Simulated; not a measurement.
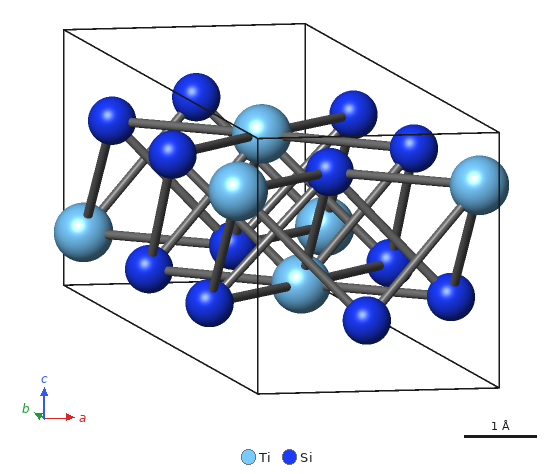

Crystal structure, ball-and-stick style, seen slightly off an axis. One conventional unit cell is framed, with atoms on its boundary repeated.

Characterise what is shown.

It has the composition TiSi$_{2}$. Space group Cmcm (No. 63), lattice base-centred orthorhombic. Atoms per cell: 12 (4 Ti, 8 Si). Each Ti has ten Si at about 2.5 to 2.7 Å. Si takes two kinds of site: 4c with six Ti and two Si (about 2.5 to 2.7 Å to Ti, 2.4 Å to Si); 4c with four Ti and four Si (about 2.6 Å to Ti, 2.5 Å to Si). Some metal-metal contacts may not be counted. The bonds build a three-dimensional framework.

Its origin is a structure listed in the Materials Project. It was relaxed with DFT PBEsol, scalar-relativistic, plane waves, PAW under a constraint or pressure on the cell, so some stress remains.

Timing: the PBEsol cell relaxation behind this (12 atoms in its input) needed 2.1 min (wall time) on one thread of AMD EPYC 9R45 (Zen 5), with a peak memory of 0.91 GiB. The host was shared with other jobs. The program was a development build.
